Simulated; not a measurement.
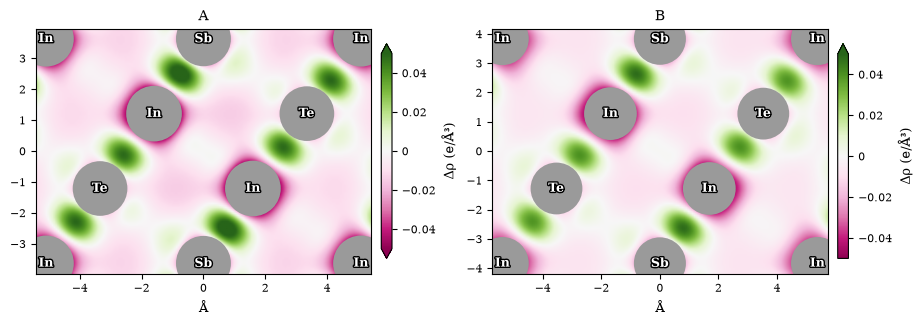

In₃SbTe₂: deformation density on the (110) plane of the conventional cell at two volumes, with the same fractional coordinates and one colour scale. Grey discs cover the cores.

Space group P-3m1. No gap opens at this level; semilocal functionals can close small gaps. The cell comes from a database of computed structures, not from a measurement.

Method: DFT PBE, scalar-relativistic, plane waves, PAW.

Which panel is the larger cell, by how much, and what changes?

B is the larger cell: A has 85 % of the volume of B. From B to A, In–Sb goes from 3.06 to 2.90 Å, and Δρ at its midpoint from +0.05 to +0.06 e/Å³. From B to A, In–Te goes from 3.15 to 2.99 Å, and Δρ at its midpoint from +0.036 to +0.044 e/Å³. The pressure is −0.3 GPa in B and 9.8 GPa in A. Bader charges in B: In +0.53 to +0.60, Sb −0.46 and Te −0.60 e; in A: In +0.53 to +0.60, Sb −0.48 and Te −0.58 e. The rearranged charge is 0.15 e an atom in B and 0.16 e in A.

Run times: 51 s (base cell) and 49 s (scaled cell), on 2 threads of Arm Neoverse N1, with other jobs on the host.
